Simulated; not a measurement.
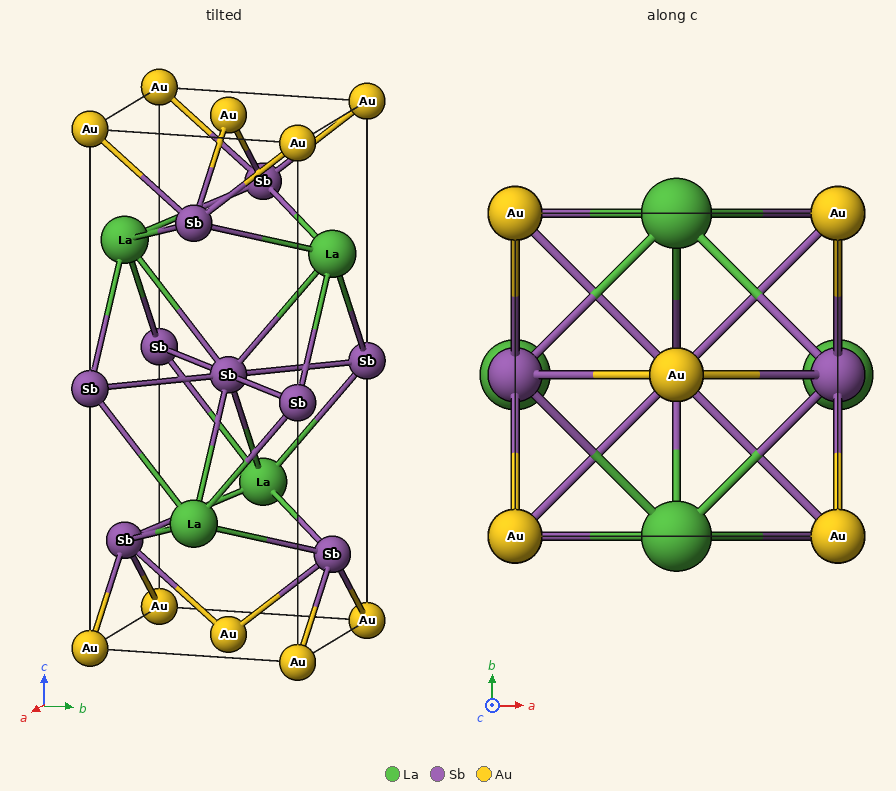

The image is a ball-and-stick drawing of a crystal, viewed slightly off an axis and along the c axis. Thin lines show the conventional unit cell, with boundary atoms drawn in all their periodic places.

LaSb$_{2}$Au, space group P4/nmm (No. 129), a = 4.440 Å, b = 4.440 Å, c = 10.754 Å, α = 90.00°, β = 90.00°, γ = 90.00°. It goes back to a structure as deposited in the Crystallography Open Database. Earlier steps of the study may have refined or changed the cell and positions. A calculation with the program used it as input.

This one geometry was computed with an electronic-structure code (DFT, plane waves, PAW) at three levels of theory: r2SCAN, PBE with spin-orbit coupling and PBE. It was relaxed beforehand with r2SCAN.

> How does the band gap change with the level of theory?

All levels give a metal.

> Collect the results in a table.

| level | cutoff (eV) | k-mesh of the run's cell | gap (eV) | pressure (GPa) |
| --- | --- | --- | --- | --- |
| r2SCAN | 500 | 6×6×4 | metal | 0.0 |
| PBE with spin-orbit coupling | 420 | 6×6×4 | metal | 0.4 |
| PBE | 420 | 6×6×4 | metal | 0.7 |

Gaps are taken on the k-mesh or band path of each run.

Run times: 3 timed runs behind this (inputs of 8 atoms) needed 32 to 39 s of wall time each, on 2 threads of AMD EPYC 7R13 (Zen 3), plus one NVIDIA H100 GPU for one of the runs. Among them: PBE band structure, 37 s on 2 threads; r2SCAN single point, 39 s on 2 threads. Each time covers all that its run computed. The hosts were shared, and the program was a development build.
